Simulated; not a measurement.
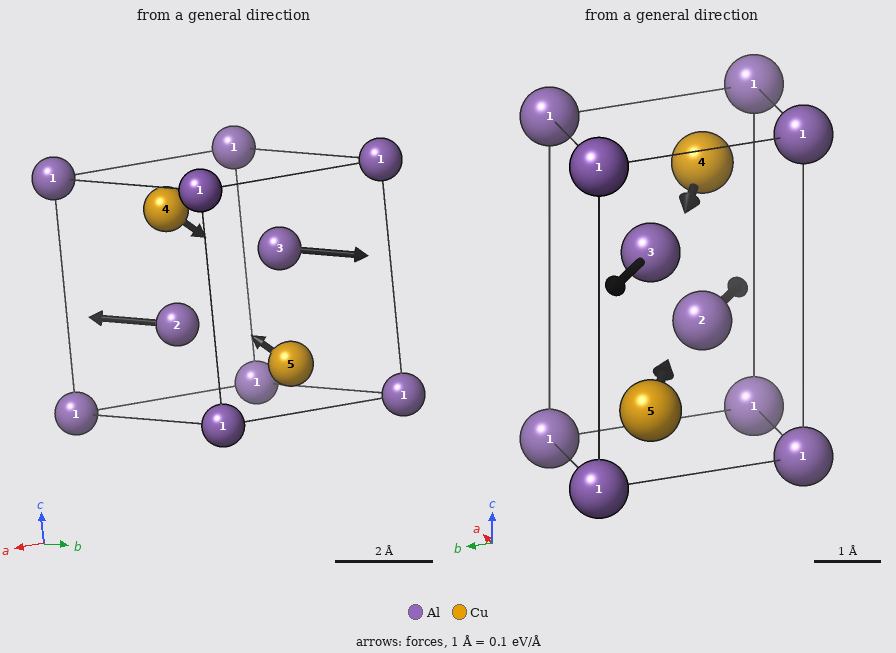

We look at a spheres-only model of the crystal from two general directions. The cell (the run's own, in a reduced setting) is outlined; an atom on or near a face, edge or corner is repeated at each equivalent position. The arrows are the computed forces on the atoms.

System: Al3Cu2. Calculation details: unnamed code, DFT PBEsol, scalar-relativistic, plane waves, PAW; plane-wave cutoff 420 eV, k-points about 0.15 Å⁻¹ apart, Gaussian smearing of 0.15 eV, no spin polarisation.

> Could this be the end point of a relaxation?

No. The atoms still feel forces of up to about 0.14 eV/Å, above a usual threshold of 0.01 to 0.03 eV/Å.

> Which atom feels the largest force?

Al2 and Al3, about 0.14 eV/Å.

The model was built from a structure listed in the Materials Project. The cell was then strained or its atoms displaced on purpose. It went into a calculation with the program.

Timing: the PBEsol single point behind this (5 atoms in its input) took 17 s of wall time on one thread of AMD EPYC 9R45 (Zen 5), with a peak memory of 0.83 GiB. The host was shared, and the program was a development build.
